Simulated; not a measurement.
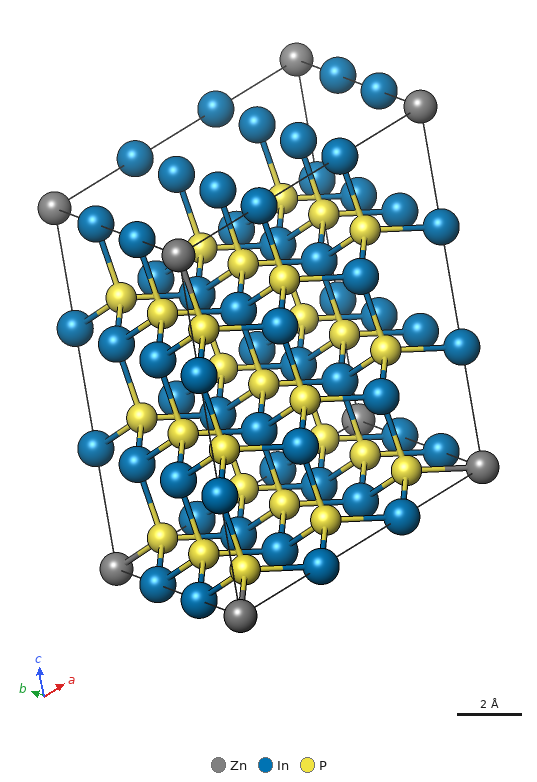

**Figure 1.** The starting structure (ball-and-stick view of the cell of the calculation, seen slightly off an axis).

ZnIn26P27 (charge −1): geometry relaxation (part 1 of 5)

System: ZnIn26P27 (defect cell, 54 atoms in the cell, total charge −1).
Method: DFT, PBE, plane-wave PAW, default files, scalar-relativistic, frozen cores, no spin polarisation.

The structure derives from an entry of the Crystallography Open Database. It belongs to a series of runs on one base structure; here: Zn on a In site, charge -1, ions relaxed.

**Log**
```
Warning: output.stress: scf.convergence.dr2_threshold = 1e-7 eV (the SCF's general default) is looser than the 5.4e-9 eV advised for a printed stress (1e-10 eV for each atom of the cell: 54). What an SCF threshold leaves in a stress goes as its square root, and in the free energy as the threshold itself, and one threshold admits the most on a small cell: of the crystals measured, under no hybrid functional and no lock of the moments, on runs that ended without the residual-converged pass, on stresses that held no estimate of that error, the worst erred by over 100 MPa in a component at 1e-7 eV an atom and by under 5 at 1e-10. Every solve of this run answers to scf.convergence.dr2_threshold, and the tensor of one is reported: a single SCF on the reported geometry and on this run's grids (its basis.xc_grid and basis.ecutrho_ratio typed), with scf.convergence.dr2_threshold at 5.4e-9 eV or tighter, prints it and tightens no other solve. Else set scf.convergence.dr2_threshold to 5.4e-9 eV or tighter. The threshold is an SCF's pass mark: one that does not reach it within its budget of iterations ends unconverged, or closes short of it on a stop that the run arms, and scf.convergence.dr2_threshold's page says what that costs each kind of run
In: output.efg is read without spin–orbit coupling, which moves field gradients at and beside such atoms by some per cent and up to a factor of two; PAW files take it under magnetization.noncollinear and magnetization.spin_orbit
Engine: dft, aarch64-unknown-linux-gnu
Pseudopotentials: kind: paw
Pseudopotential: Zn, paw, valence charge 12, recommended cutoff 420 eV (normal), Zn.paw
Pseudopotential: In, paw, valence charge 13, recommended cutoff 420 eV (normal), In.paw
Pseudopotential: P, paw, valence charge 5, recommended cutoff 420 eV (normal), P.paw
Functional definition: PBE
  parameter kappa = 0.804
  parameter beta = 0.06672455060314922
  exchange = pbe_x(kappa = kappa, mu = beta*pi^2/3)
  correlation = pbe_c(beta = beta)
Crystal: 54 atoms, lattice volume = 1364.362 Å³
Basis set: ecut = 420 eV, 26565 PW (Γ), exchange–correlation on 180×180×180 points (8 copies of the dense FFT grid, shifted against one another)
Bands: 297, of which v1, the nominal top of the filled ones, is band 243 counted from 1 (242 counted from 0)
Symmetry: 24 space group operations
Space group: F-43m (ITA 216), of the structure as read, at distance tolerance 1.1e-4 Å
k-points: 4 of 27 (time reversal used)
Non-local potential: Zn, projectors of the file, l = 0: 2, l = 1: 2, l = 2: 3, l = 3: 1
Non-local potential: In, projectors of the file, l = 0: 2, l = 1: 2, l = 2: 2, l = 3: 2
Non-local potential: P, projectors of the file, l = 0: 2, l = 1: 2, l = 2: 2
PAW form: soft (Blöchl's): semilocal exchange-correlation on the pseudo side does not see the compensation charge
PAW one-centre angular grid: Zn, 590 points (default); XC on 64 Gauss nodes
PAW one-centre angular grid: In, 590 points (default); XC on 64 Gauss nodes
PAW one-centre angular grid: P, 110 points (default); XC on 64 Gauss nodes
Initial density: superposition of atomic densities (neutral atoms scaled as one to the charged cell's electrons: chi_scale 0, normalization atom), corrected by the library's trained network
Initial wavefunctions: pseudopotential atomic-orbital guess
Functional: x = pbe(κ = 0.804, μ = 0.2195149727645171), c = pbe(β = 0.06672455060314922)
SCF iter   1: F=—  HF=-169271.306971 eV  |F-HF|=—  |Δ(HF+E_count)|=         —  Δρ=4.41e-3  dr2=2.83e-1  ethr=1.77e-3  ⟨swp⟩=8.2  Hψ=5033  notcnv=0  defer=28
preconditioner: auto → Resta (q_TF=auto, 2.297 Å⁻¹)  ε∞=3.9  [insulator: Δε(μ)=0.630 eV  Ē_g=13.030 eV  σ=0.010 eV  W_gap=1.00  n_scr=282 (ndim 8)  ℏωp=22.2 eV  f_vac=0.021  D(μ)=0.00/eV (n_scr^D=0)  ε∞_Penn≈3.9]
SCF iter   2: F=—  HF=-169271.218419 eV  |F-HF|=—  |Δ(HF+E_count)|=   8.86e-2  Δρ=1.43e-3  dr2=4.85e-2  ethr=5.81e-5  ⟨swp⟩=2.8  Hψ=2369  notcnv=0  defer=191
SCF iter   3: F=—  HF=-169271.206581 eV  |F-HF|=—  |Δ(HF+E_count)|=   1.18e-2  Δρ=8.87e-4  dr2=1.14e-2  ethr=9.98e-6  ⟨swp⟩=3.2  Hψ=2606  notcnv=0  defer=191
SCF iter   4: F=—  HF=-169271.204131 eV  |F-HF|=—  |Δ(HF+E_count)|=   2.45e-3  Δρ=4.05e-4  dr2=2.65e-3  ethr=2.35e-6  ⟨swp⟩=2.0  Hψ=1743  notcnv=0  defer=191
SCF iter   5: F=—  HF=-169271.205572 eV  |F-HF|=—  |Δ(HF+E_count)|=   1.44e-3  Δρ=1.32e-4  dr2=3.64e-4  ethr=5.46e-7  ⟨swp⟩=2.2  Hψ=1350  notcnv=0  defer=191
SCF iter   6: F=—  HF=-169271.205940 eV  |F-HF|=—  |Δ(HF+E_count)|=   3.67e-4  Δρ=3.64e-5  dr2=2.81e-5  ethr=7.48e-8  ⟨swp⟩=2.0  Hψ=1449  notcnv=0  defer=191
SCF iter   7: F=-169271.205991 eV  HF=-169271.205987 eV  |F-HF|=3.43e-6  |Δ(HF+E_count)|=   4.75e-5  Δρ=1.40e-5  dr2=3.09e-6  ethr=2.06e-9  ⟨swp⟩=12.0  Hψ=10263  notcnv=0
SCF 1 converged in 7 iterations: F = -169271.205991 eV  dr2 = 3.09e-6
  greatest PAW one-centre occupation: 0.983 electrons in one spin orbital (limit 2), on the Zn atom at site 0 (counted from 0), in its partial waves of l = 2
relax step   1: F+E_penalty+E_count = -169271.20599070 eV  Δ(F+E_penalty+E_count) = +0.000e0 eV  max|allowed force component| = 5.305e-1 eV/Å  Δτ_max = 0.0000 Å  (7 SCF iters, dr2 threshold 1.00e-5 eV, accepted)
Initial density: handed on by an earlier stage of this run
Initial wavefunctions: those handed on with the density
iter 1 solved again at ethr=5.95e-5 eV; its pass at ethr=3.10e-3 eV (dr2=2.89e-1 eV) is discarded
SCF iter   1: F=—  HF=-169271.648223 eV  |F-HF|=—  |Δ(HF+E_count)|=         —  Δρ=4.75e-3  dr2=2.96e-1  ethr=5.95e-5  ⟨swp⟩=2.5  Hψ=4071  notcnv=0  defer=191
preconditioner: auto → Resta (q_TF=auto, 2.297 Å⁻¹)  ε∞=3.9  [insulator: Δε(μ)=0.657 eV  Ē_g=13.115 eV  σ=0.010 eV  W_gap=1.00  n_scr=282 (ndim 8)  ℏωp=22.2 eV  f_vac=0.014  D(μ)=0.00/eV (n_scr^D=0)  ε∞_Penn≈3.9]
SCF iter   2: F=—  HF=-169271.592780 eV  |F-HF|=—  |Δ(HF+E_count)|=   5.54e-2  Δρ=2.44e-3  dr2=8.32e-2  ethr=5.95e-5  ⟨swp⟩=3.8  Hψ=1387  notcnv=0  defer=191
SCF iter   3: F=—  HF=-169271.585405 eV  |F-HF|=—  |Δ(HF+E_count)|=   7.38e-3  Δρ=1.82e-3  dr2=3.18e-2  ethr=1.71e-5  ⟨swp⟩=3.2  Hψ=1637  notcnv=0  defer=191
SCF iter   4: F=—  HF=-169271.571836 eV  |F-HF|=—  |Δ(HF+E_count)|=   1.36e-2  Δρ=3.48e-4  dr2=1.73e-3  ethr=6.55e-6  ⟨swp⟩=3.5  Hψ=1446  notcnv=0  defer=191
SCF iter   5: F=—  HF=-169271.572006 eV  |F-HF|=—  |Δ(HF+E_count)|=   1.70e-4  Δρ=1.04e-4  dr2=2.15e-4  ethr=3.56e-7  ⟨swp⟩=2.2  Hψ=1579  notcnv=0  defer=191
SCF iter   6: F=—  HF=-169271.572152 eV  |F-HF|=—  |Δ(HF+E_count)|=   1.46e-4  Δρ=2.61e-5  dr2=1.53e-5  ethr=4.43e-8  ⟨swp⟩=2.0  Hψ=1449  notcnv=0  defer=191
SCF iter   7: F=-169271.572165 eV  HF=-169271.572164 eV  |F-HF|=1.20e-6  |Δ(HF+E_count)|=   1.14e-5  Δρ=1.16e-5  dr2=1.97e-6  ethr=3.15e-9  ⟨swp⟩=12.0  Hψ=10148  notcnv=0
SCF 2 converged in 7 iterations: F = -169271.572165 eV  dr2 = 1.97e-6
  greatest PAW one-centre occupation: 0.981 electrons in one spin orbital (limit 2), on the In atom at site 19 (counted from 0), in its partial waves of l = 2
relax step   2: F+E_penalty+E_count = -169271.57216504 eV  Δ(F+E_penalty+E_count) = -3.662e-1 eV  max|allowed force component| = 1.434e-1 eV/Å  Δτ_max = 0.1702 Å  (7 SCF iters, dr2 threshold 1.76e-5 eV, accepted)
SCF iter   1: F=—  HF=-169271.625290 eV  |F-HF|=—  |Δ(HF+E_count)|=         —  Δρ=1.21e-3  dr2=2.02e-2  ethr=3.78e-5  ⟨swp⟩=7.2  Hψ=3211  notcnv=0  defer=191
preconditioner: auto → Resta (q_TF=auto, 2.297 Å⁻¹)  ε∞=3.9  [insulator: Δε(μ)=0.674 eV  Ē_g=13.121 eV  σ=0.010 eV  W_gap=1.00  n_scr=282 (ndim 8)  ℏωp=22.2 eV  f_vac=0.013  D(μ)=0.00/eV (n_scr^D=0)  ε∞_Penn≈3.9]
SCF iter   2: F=—  HF=-169271.621100 eV  |F-HF|=—  |Δ(HF+E_count)|=   4.19e-3  Δρ=6.47e-4  dr2=5.93e-3  ethr=4.16e-6  ⟨swp⟩=2.2  Hψ=1578  notcnv=0  defer=191
SCF iter   3: F=—  HF=-169271.620337 eV  |F-HF|=—  |Δ(HF+E_count)|=   7.63e-4  Δρ=4.31e-4  dr2=1.94e-3  ethr=1.22e-6  ⟨swp⟩=3.0  Hψ=1433  notcnv=0  defer=191
SCF iter   4: F=—  HF=-169271.619520 eV  |F-HF|=—  |Δ(HF+E_count)|=   8.17e-4  Δρ=9.66e-5  dr2=1.34e-4  ethr=3.98e-7  ⟨swp⟩=2.5  Hψ=1458  notcnv=0  defer=191
SCF iter   5: F=—  HF=-169271.619503 eV  |F-HF|=—  |Δ(HF+E_count)|=   1.75e-5  Δρ=3.18e-5  dr2=1.76e-5  ethr=2.76e-8  ⟨swp⟩=2.8  Hψ=1598  notcnv=0  defer=191
SCF iter   6: F=—  HF=-169271.619515 eV  |F-HF|=—  |Δ(HF+E_count)|=   1.26e-5  Δρ=7.94e-6  dr2=1.85e-6  ethr=3.63e-9  ⟨swp⟩=2.0  Hψ=1449  notcnv=0  defer=191
SCF iter   7: F=-169271.619516 eV  HF=-169271.619516 eV  |F-HF|=7.28e-8  |Δ(HF+E_count)|=   8.69e-7  Δρ=2.72e-6  dr2=1.73e-7  ethr=2.65e-10  ⟨swp⟩=11.5  Hψ=8134  notcnv=0
SCF 3 converged in 7 iterations: F = -169271.619516 eV  dr2 = 1.73e-7
  greatest PAW one-centre occupation: 0.981 electrons in one spin orbital (limit 2), on the In atom at site 11 (counted from 0), in its partial waves of l = 2
relax step   3: F+E_penalty+E_count = -169271.61951640 eV  Δ(F+E_penalty+E_count) = -4.735e-2 eV  max|allowed force component| = 1.024e-2 eV/Å  Δτ_max = 0.0249 Å  (7 SCF iters, dr2 threshold 1.29e-6 eV, accepted)
iter 1 solved again at ethr=3.57e-11 eV; its pass at ethr=3.10e-3 eV (dr2=1.73e-7 eV) is discarded
SCF iter   1: F=—  HF=-169271.619490 eV  |F-HF|=—  |Δ(HF+E_count)|=         —  Δρ=2.73e-6  dr2=1.73e-7  ethr=3.57e-11  ⟨swp⟩=1.2  Hψ=2537  notcnv=0  defer=191
preconditioner: auto → Resta (q_TF=auto, 2.297 Å⁻¹)  ε∞=3.9  [insulator: Δε(μ)=0.668 eV  Ē_g=13.118 eV  σ=0.010 eV  W_gap=1.00  n_scr=282 (ndim 8)  ℏωp=22.2 eV  f_vac=0.013  D(μ)=0.00/eV (n_scr^D=0)  ε∞_Penn≈3.9]
SCF iter   2: F=-169271.619516 eV  HF=-169271.619516 eV  |F-HF|=7.50e-8  |Δ(HF+E_count)|=   2.59e-5  Δρ=1.74e-6  dr2=4.62e-8  ethr=2.06e-11  ⟨swp⟩=8.0  Hψ=7125  notcnv=0
SCF 4 converged in 2 iterations: F = -169271.619516 eV  dr2 = 4.62e-8
relax step   4: F+E_penalty+E_count = -169271.61951648 eV  Δ(F+E_penalty+E_count) = -7.800e-8 eV  max|allowed force component| = 1.025e-2 eV/Å  Δτ_max = 0.0000 Å  (2 SCF iters, accepted)
```

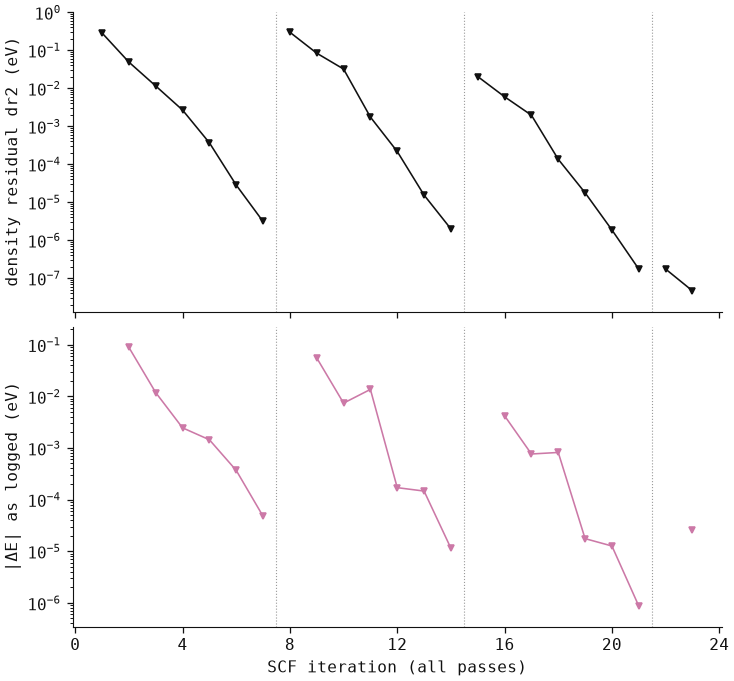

**Figure 2.** Convergence of the self-consistent field: density residual dr2 and size of the energy change against the SCF iteration. The dotted lines part the SCF passes of the relaxation: geometry steps, rejected trials and re-solves on a re-selected basis. The passes take 7, 7, 7 and 2 iterations.

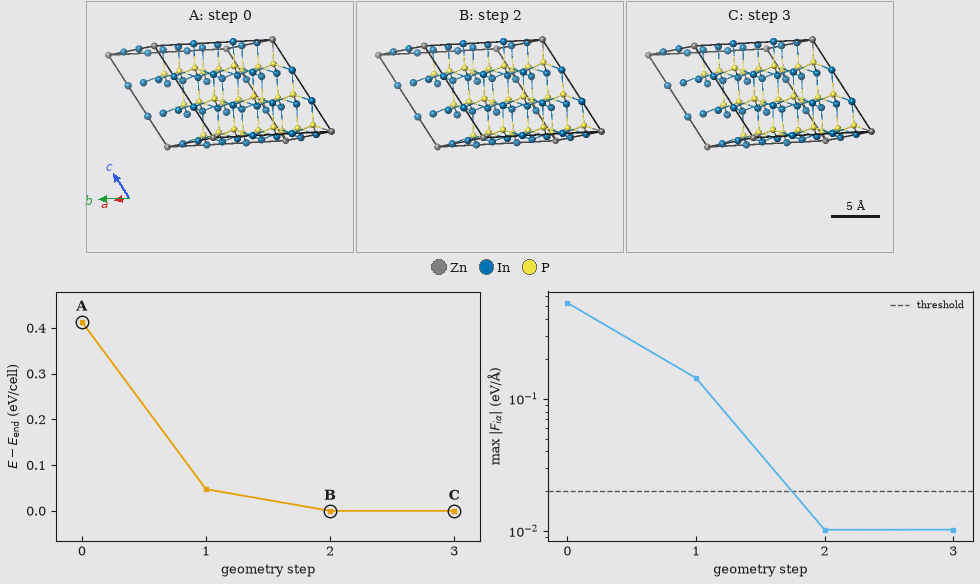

**Figure 3.** Frames of the relaxation (ball-and-stick view of the cell of the calculation, seen at an oblique angle) above the curves, on which the letters mark them (the first geometry is step 0 here and step 1 in the log).

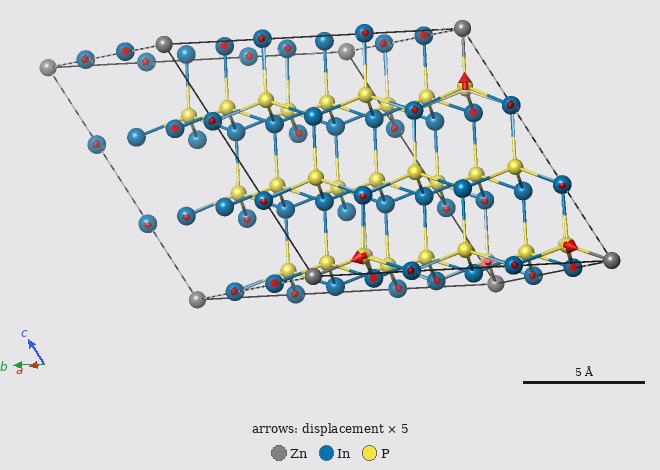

**Figure 4.** Start (faint) and end (solid) with the displacements as red arrows, magnified 5 times (ball-and-stick view of the cell of the calculation, seen at an oblique angle). The largest moves, 0.15 Å, are those of P28, P30, P34 and P46. By element the largest moves are P 0.15 Å, In 0.06 Å. Zn stays in place. The cell doesn't change. Distances before and after: Zn1–P28 2.541 → 2.392 Å, In10–P37 2.541 → 2.558 Å, In10–P39 2.541 → 2.554 Å, In10–P28 2.541 → 2.535 Å. Among the angles that change: P30–In6–P32 109.5° → 114.1°, In2–P28–In4 109.5° → 106.2°, Zn1–P28–In2 109.5° → 112.6°. Over 3 geometry steps the energy falls by 0.414 eV per cell of the calculation. Largest force component: 0.53 eV/Å at the start, 0.01 eV/Å at the end. (Atoms are counted from 1 in the order of the input.)

```
NSCF: frozen V_eff on 4 k-points
the search or the solves at the SCF's close seem to have found levels that the self-consistency loop had missed (the run counts 2). By its estimate they hold under 1e-12 electrons; where the run keeps them, the occupations were computed again with them
SCF converged after 2 iterations
Free energy (F): -169271.619516 eV
Harris-Foulkes:  -169271.619516 eV  (|F-HF|=7.50e-8)
Internal energy: -169271.619516 eV  (E = F + TS)
E sigma→0 (E₀):  -169271.619516 eV
Fermi energy:    7.224636 eV
--- Per-component energies (eV) ---
  E_band       = -1394.922030
  E_kinetic    = 8360.509075
  E_local      = -38585.459118  (includes V_loc(G=0)·N_el)
  E_nonlocal   = 11085.722794
  E_hartree    = 15271.932773
  E_xc         = -7398.219200
  E_vxc        = -4279.480034  (∫ρ·V_xc dr)
  E_paw        = -125249.959005  (= ΣΔE_a)
  E_vpaw       = -8520.077112  (= ΣTr[D̂ρ^β])
  E_aug_tail   = 0.000403  (compensation charges beyond the density's cutoff)
  E_ewald      = -32756.147238
  E_smearing   = -0.000000  (= −TS)
  E_closure    = -0.000000  (closes the sum)
  E_deformation_potential = -12.881036  (in the stress; not in F)
  Σ components = -169271.619516   (vs F -169271.619516, Δ=0.00e0)
--- Forces (eV/Å), atoms counted from 1 ---
  atom   1  Zn     0.00000000    -0.00000000     0.00000000
  atom   2  In     0.01025070     0.01025070    -0.00687113
  atom   3  In    -0.01025070    -0.01025070    -0.00687113
  atom   4  In     0.01025070    -0.00687113     0.01025070
  atom   5  In    -0.00191527     0.00191527     0.00191527
  atom   6  In     0.00687113    -0.01025070     0.01025070
  atom   7  In    -0.01025070    -0.00687113    -0.01025070
  atom   8  In     0.00687113     0.01025070    -0.01025070
  atom   9  In    -0.00282135     0.00282135     0.00282135
  atom  10  In    -0.00687113     0.01025070     0.01025070
  atom  11  In     0.00191527    -0.00191527     0.00191527
  atom  12  In    -0.01025070     0.00687113     0.01025070
  atom  13  In     0.00191527     0.00191527    -0.00191527
  atom  14  In    -0.00191527    -0.00191527    -0.00191527
  atom  15  In     0.00000000     0.00000000    -0.00165060
  atom  16  In    -0.01025070     0.01025070     0.00687113
  atom  17  In     0.00000000    -0.00165060    -0.00000000
  atom  18  In     0.00165060    -0.00000000    -0.00000000
  atom  19  In    -0.00687113    -0.01025070    -0.01025070
  atom  20  In     0.01025070     0.00687113    -0.01025070
  atom  21  In     0.00282135    -0.00282135     0.00282135
  atom  22  In     0.01025070    -0.01025070     0.00687113
  atom  23  In    -0.00165060    -0.00000000     0.00000000
  atom  24  In     0.00000000     0.00165060    -0.00000000
  atom  25  In     0.00282135     0.00282135    -0.00282135
  atom  26  In     0.00000000    -0.00000000     0.00165060
  atom  27  In    -0.00282135    -0.00282135    -0.00282135
  atom  28  P     -0.00959332    -0.00959332    -0.00959332
  atom  29  P     -0.00000000     0.00000000     0.00514296
  atom  30  P      0.00959332     0.00959332    -0.00959332
  atom  31  P     -0.00000000     0.00514296     0.00000000
  atom  32  P     -0.00514296     0.00000000     0.00000000
  atom  33  P      0.00217079    -0.00217079    -0.00317413
  atom  34  P      0.00959332    -0.00959332     0.00959332
  atom  35  P      0.00217079    -0.00317413    -0.00217079
  atom  36  P      0.00317413    -0.00217079    -0.00217079
  atom  37  P      0.00514296     0.00000000     0.00000000
  atom  38  P     -0.00000000    -0.00514296    -0.00000000
  atom  39  P     -0.00217079     0.00217079    -0.00317413
  atom  40  P     -0.00000000     0.00000000    -0.00514296
  atom  41  P     -0.00157453    -0.00157453    -0.00157453
  atom  42  P      0.00157453     0.00157453    -0.00157453
  atom  43  P     -0.00217079    -0.00317413     0.00217079
  atom  44  P      0.00157453    -0.00157453     0.00157453
  atom  45  P      0.00317413     0.00217079     0.00217079
  atom  46  P     -0.00959332     0.00959332     0.00959332
  atom  47  P     -0.00317413     0.00217079    -0.00217079
  atom  48  P     -0.00217079     0.00317413    -0.00217079
  atom  49  P     -0.00317413    -0.00217079     0.00217079
  atom  50  P     -0.00157453     0.00157453     0.00157453
  atom  51  P      0.00217079     0.00317413     0.00217079
  atom  52  P     -0.00217079    -0.00217079     0.00317413
  atom  53  P      0.00217079     0.00217079     0.00317413
  atom  54  P     -0.00000000     0.00000000     0.00000000
  max |Σ_I F_I| component: 4.06e-16 eV/Å
--- Stress (GPa, compression-positive) ---
        2.296397       0.000000      -0.000000
        0.000000       2.296397       0.000000
        0.000000       0.000000       2.296397
  P = ⅓ Tr σ = 2.2964 GPa (22.964 kbar)
```

Timing: the run behind this (54 atoms in its input) took 9.6 min (wall time) on 4 threads of Arm Neoverse N1, with a peak memory of 6.5 GiB. The command was `dft run input.yaml --threads 4 --pin off --max-ram 8192MiB --backend cpu --events-out ev --progress --plain --runs-dir out`. The host was shared with other jobs. The program was a development build.
